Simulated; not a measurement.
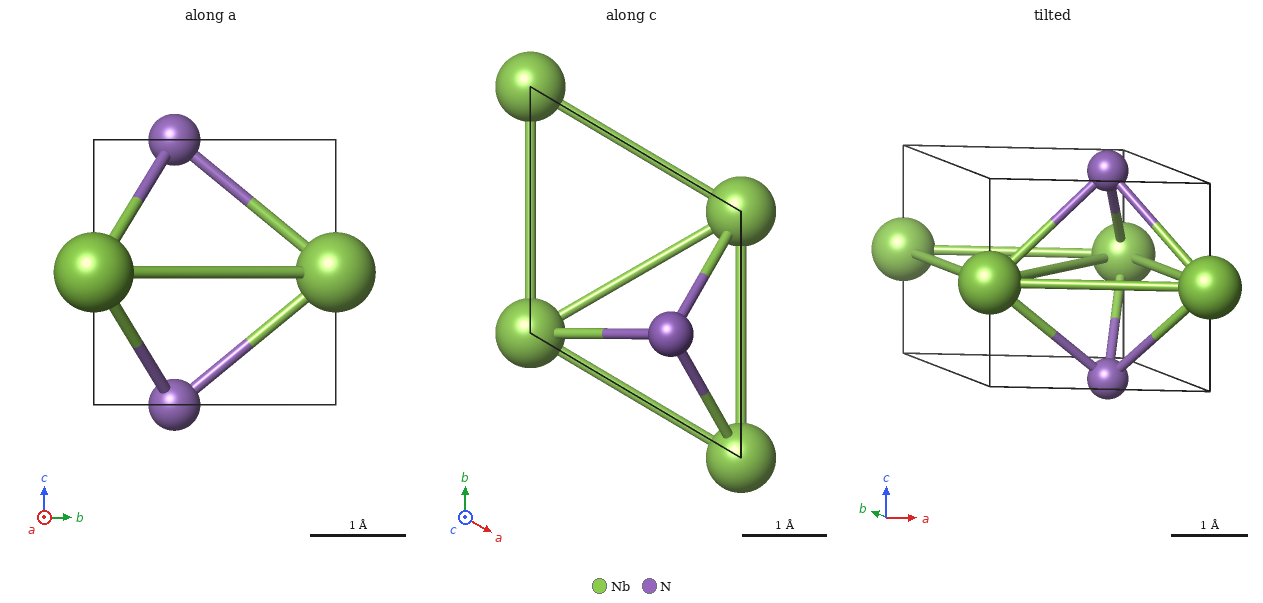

This ball-and-stick model is shown along the a axis, along the c axis and slightly off an axis. Lines trace the edges of the unit cell. Cell: a = 2.940 Å, b = 2.959 Å, c = 2.790 Å, α = 90.00°, β = 90.00°, γ = 120.64°.

In words:

- The material is NbN.
- Strictly the space group is Pm (No. 6, within 0.01 Å). It is a distorted form of a primitive hexagonal structure, space group P-6m2 (No. 187) within 0.25 Å: tungsten carbide (WC) type.
- It has 2 atoms to the cell (1 Nb, 1 N).

The structure was taken from a structure as deposited in the Crystallography Open Database. The cell was then strained or its atoms displaced on purpose. It went into a calculation with the program.

At this level of theory the cell isn't at rest (compressed, at 17 GPa), so its distances can differ from those at equilibrium, the more so the softer the solid.

The run behind this (2 atoms in its input) took 14 s (wall time) on one thread (processor not recorded). The program was a development build.
